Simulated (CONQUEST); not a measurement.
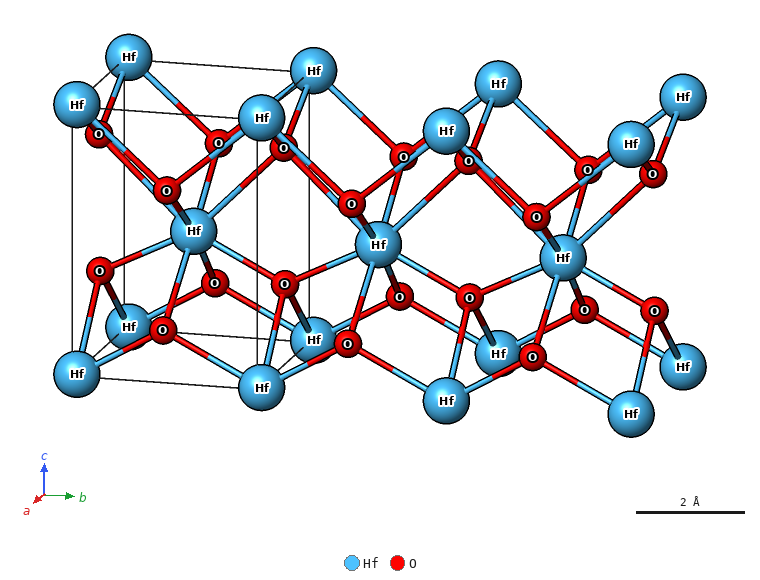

The input geometry (ball-and-stick view of the cell of the calculation, repeated 1 × 3 × 1, seen slightly off an axis).

**Converge calculation, with input and output: HfO2**

- system: HfO2 (P1, 6 atoms in the cell)
- method: Kohn-Sham DFT of a periodic cell, PBE, PseudoDojo NC PBE, no spin polarisation (CONQUEST 1.3)

The structure derives from a Materials Project entry. It belongs to a series of runs on one base structure; here: basis = SZ.

The program's output
```
Simulation cell dimensions:     6.7237 a0 x     6.7237 a0 x     9.7734 a0

      Atomic coordinates (a0)
         Atom         X         Y         Z  Species
            1    6.6792    0.1521    0.0675        1
            2    3.3648    3.4701    4.6424        1
            3    3.3617    0.0247    7.9115        2
            4    6.5739    3.4021    6.9336        2
            5    6.6991    3.2994    1.8854        2
            6    3.4078    0.0837    2.9738        2

         Monkhorst-Pack mesh:   6 x   6 x   4 gamma-centred
        This calculation includes non-local pseudopotentials,
         with a maximum core radius of      8.28664387

    Job title: HfO2
    Job to be run: static calculation

    Ground state search:
      Support functions represented with PAO basis
      1:1 PAO to SF mapping
      Non-spin-polarised electrons
      Solving for the K matrix using diagonalisation
      Using Fermi-Dirac smearing

    Integration grid size:     40 x   40 x   60

    Integration grid spacing:  0.168 a0 x 0.168 a0 x 0.163 a0

    Number of species:  2
    --------------------------------------------------------
    |   #  mass (au)  Charge (e)  SF Rad (a0)  NSF  Label  |
    --------------------------------------------------------
    |   1    178.490      12.000        8.573   10  Hf     |
    |   2     16.000       6.000        5.211    4  O      |
    --------------------------------------------------------
          SCF tolerance:                 0.00000100
          SCF iterations:               100

    The functional used will be GGA PBE96

           radial cut-off to be used is taken to be max PAO cut-off radius for this species:    8.286644

           greatest ang. mom. for making density from PAOs:  2

           radial cut-off to be used is taken to be max PAO cut-off radius for this species:    4.914330

           greatest ang. mom. for making density from PAOs:  1
    Minimum blocs/proc is     1500. Maximum blocs/proc is     1500
    set_atom_dens: In set_atomic_density, electrons :      48.000000000000
 matrix_size & matrix_size_padH =           36          36

    Screened ion int: energy:    -126.508256824411 Ha

    new_SC_potl: Starting.  Tolerance:  0.10000E-05

    PulayMixSC: Starting Pulay mixing, A_up =  0.500 A_dn =  0.500
    PulayMixSC: Spin non-polarised calculation.
          Harris-Foulkes Energy            :      -179.532855074975998 Ha
          (TS=0 as O(N) or entropic contribution is negligible)
          DFT Total Energy                 :      -178.633677633974003 Ha
          Total number of electrons        :        47.999999999999282
    PulayMixSC: Pulay iteration     1 residual:              0.97305E-02
          Harris-Foulkes Energy            :      -179.185633197943787 Ha
          (TS=0 as O(N) or entropic contribution is negligible)
          DFT Total Energy                 :      -179.051241868249804 Ha
          Total number of electrons        :        48.000005998382115
    PulayMixSC: Pulay iteration     2 residual:              0.37668E-02
          Harris-Foulkes Energy            :      -179.158458161790520 Ha
          (TS=0 as O(N) or entropic contribution is negligible)
          DFT Total Energy                 :      -179.128193455231269 Ha
          Total number of electrons        :        48.000009764448905
    PulayMixSC: Pulay iteration     3 residual:              0.14980E-02
          Harris-Foulkes Energy            :      -179.151277149326916 Ha
          (TS=0 as O(N) or entropic contribution is negligible)
          DFT Total Energy                 :      -179.150426012035780 Ha
          Total number of electrons        :        48.000011300315464
    PulayMixSC: Pulay iteration     4 residual:              0.44991E-03
          Harris-Foulkes Energy            :      -179.151649826973625 Ha
          (TS=0 as O(N) or entropic contribution is negligible)
          DFT Total Energy                 :      -179.149377533615848 Ha
          Total number of electrons        :        48.000015044099136
    PulayMixSC: Pulay iteration     5 residual:              0.45827E-03
          Harris-Foulkes Energy            :      -179.151003467524674 Ha
          (TS=0 as O(N) or entropic contribution is negligible)
          DFT Total Energy                 :      -179.151001211679016 Ha
          Total number of electrons        :        48.000015209932954
    PulayMixSC: Pulay iteration     6 residual:              0.14806E-04
          Harris-Foulkes Energy            :      -179.151002835913829 Ha
          (TS=0 as O(N) or entropic contribution is negligible)
          DFT Total Energy                 :      -179.151002356992961 Ha
          Total number of electrons        :        48.000015236903494
    PulayMixSC: Pulay iteration     7 residual:              0.74624E-05
          Harris-Foulkes Energy            :      -179.151002713884338 Ha
          (TS=0 as O(N) or entropic contribution is negligible)
          DFT Total Energy                 :      -179.151002669284253 Ha
          Total number of electrons        :        48.000015241274994
    PulayMixSC: Pulay iteration     8 residual:              0.28721E-05
          Harris-Foulkes Energy            :      -179.151002704293433 Ha
          (TS=0 as O(N) or entropic contribution is negligible)
          DFT Total Energy                 :      -179.151002673610435 Ha
          Total number of electrons        :        48.000015240247308
    PulayMixSC: Pulay iteration     9 residual:              0.17315E-05
          Harris-Foulkes Energy            :      -179.151002697076194 Ha
          (TS=0 as O(N) or entropic contribution is negligible)
          DFT Total Energy                 :      -179.151002696953043 Ha
          Total number of electrons        :        48.000015244719918
    PulayMixSC: Pulay iteration    10 residual:              0.14398E-06
    PulayMixSC: Reached SCF tolerance of  0.14398E-06 after     10 iterations
      | Number of electrons      =        48.000015
      |* band energy as 2Tr[K.H] =       -42.232961142963646 Ha
      |  screened ion-ion energy =      -126.508256824410665 Ha
      |  Ha correction           =        -2.265604216821433 Ha
      |  XC correction           =        -8.144177564076342 Ha
      |* Harris-Foulkes energy   =      -179.151002697076194 Ha
      |* DFT total energy        =      -179.151002696953043 Ha
      |  estimated accuracy      =        -0.000000000123151 Ha

    force: Forces on atoms (Ha/a0)
    force:  Atom   X              Y              Z
    force:     1   0.0042025427  -0.0376152975  -0.0631749840
    force:     2  -0.0060679398  -0.0030944401   0.0808361043
    force:     3  -0.0177113649  -0.0006205371   0.0004141374
    force:     4   0.0206941158  -0.0031167070  -0.0373033429
    force:     5   0.0030924390   0.0520626097   0.0306777745
    force:     6  -0.0040166529  -0.0077393054  -0.0115540576

    force: Maximum force :        0.08083610(Ha/a0) on atom         2 in z direction
    force: Force Residual:        0.05480116 Ha/a0
    force: Total stress:         -3.03441944    -0.27384274    -1.09374536 GPa
                            -0.27384274   -23.39005884    -4.00937758
                            -1.09374536    -4.00937758   -10.19097755
    force: Average pressure:     12.20515194 GPa

    force: Finished force
    get_E_and_F: Change in energy during last step of electronic optimisation:  0.72172E-08

    BIBLIOGRAPHY: Please consider citing the following references in the conquest.bib file

    CONQUEST:         Bowler2002pt, Miyazaki2004, Nakata2020
    Basis:            Bowler2019
    DM:               Bowler:2006xr
    Pseudopotentials: Hamann2013, Bowler2019
    XC functional:    Perdew1996
```

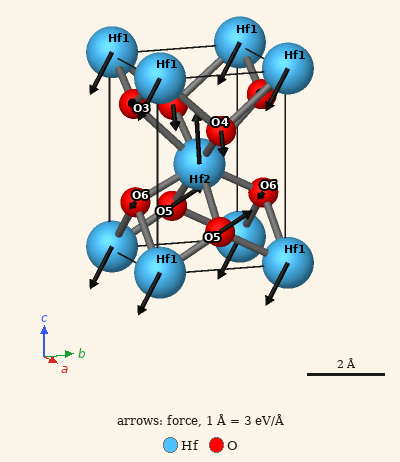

Forces on the atoms as black arrows (ball-and-stick view of the cell of the calculation, seen slightly off an axis; atoms are numbered from 1 in the order of the input). The largest act on Hf2 (4.17 eV/Å); Hf1 (3.79 eV/Å); O5 (3.11 eV/Å); O4 (2.20 eV/Å). The geometry is not a stationary point of this energy.

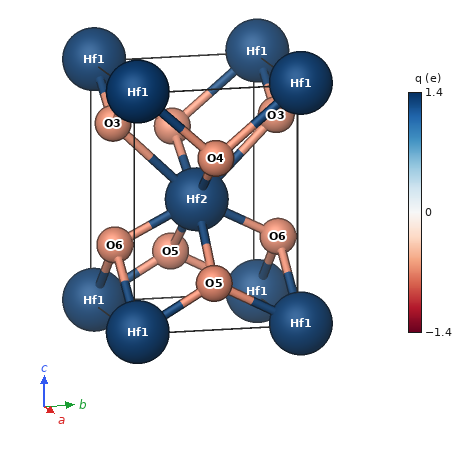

Mulliken charges, as the colour of each atom (ball-and-stick view of the cell of the calculation, seen slightly off an axis; atoms are numbered from 1 in the order of the input). By element: Hf +1.33 and O −0.68 to −0.65 e.

This output came from the following input.

The input
```
IO.Title HfO2
IO.Coordinates coords.dat
IO.FractionalAtomicCoords T
IO.Iprint 2
IO.Iprint_init 1
General.NumberOfSpecies 2
General.PseudopotentialType hamann
AtomMove.TypeOfRun static
AtomMove.FullStress T
Grid.GridCutoff 150
DM.SolutionMethod diagon
Diag.MPMesh T
Diag.GammaCentred T
Diag.MPMeshX 6
Diag.MPMeshY 6
Diag.MPMeshZ 4
Diag.kT 0.00183747
minE.SCTolerance 1e-6
SC.MaxIters 100
IO.AtomChargeOutput T
%block ChemicalSpeciesLabel
1 178.490 Hf
2 16.000 O
%endblock
```

Run as:
```bash
OMP_NUM_THREADS=1 Conquest
```

Key numbers

| quantity | value |
| --- | --- |
| outcome | converged |
| space group (tolerance 0.01 Å) | P1 (1) |
| electrons treated | 48 |
| free energy | −4874.9471 eV |
| Fermi energy of the self-consistent step | −5.280 eV |
| gap on the k-point mesh | 2.98 eV |
| pressure | 12.21 GPa |
| largest force (length of the vector) | 4.171 eV/Å |
| hardware | 1 thread of AMD EPYC (Zen 3), 24 GiB of memory available, shared host |
| wall time | 42 s |
| peak memory | 0.54 GiB |

Points of doubt noted for this run: small atomic basis. Spin–orbit coupling is left out, which matters for Hf.
